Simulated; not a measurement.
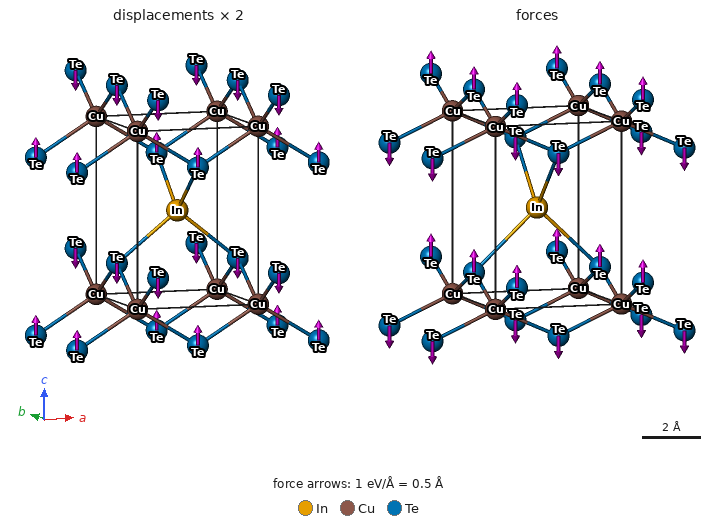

Left: a symmetric starting cell of InCuTe₂, with purple arrows for the displacements applied to it (without the part that the change of the cell carries along). Right: the displaced structure with the computed forces. Besides, the cell is strained by +2.8 % along c and +4.3 % across it (volume +11.7 %). Style: ball-and-stick. Shown: the cell of the calculation, slightly off an axis.

All numbers below come from DFT PBEsol, scalar-relativistic, plane waves, PAW. Settings: plane-wave cutoff 420 eV; k-point mesh 10 × 10 × 8; occupations gaussian; smearing width 0.1 eV; no spin polarisation.

### Where do the forces point?

The Te atoms are displaced by 0.36 Å relative to the cell. No relaxation follows. The starting cell wasn't computed here and needn't be at equilibrium, so the pressure needn't be due to the change alone. Among the bonded contacts that change: In–Te 2.825 → 3.166 Å, Cu–Te 2.588 → 2.521 Å. The space group stays P-4m2 (No. 115). The pressure is −3.1 GPa (not all of it need come from the change, since the unchanged cell can be under pressure at this level too). The principal stresses (compression positive) are −4.8 GPa along c and −2.3 GPa across it. The largest forces, 1.6 eV/Å, act on 2 Te atoms of the calculation's cell. The forces point straight back along the displacements (cosine −1.00).

Cost: the PBEsol single point behind this (4 atoms in its input) took 27 s on one thread (processor not recorded). Command: `dft run input.yaml --threads 1 --pin off --max-ram 1331MiB --backend cpu --events-out ev --progress --plain --runs-dir out`. The program was a development build.
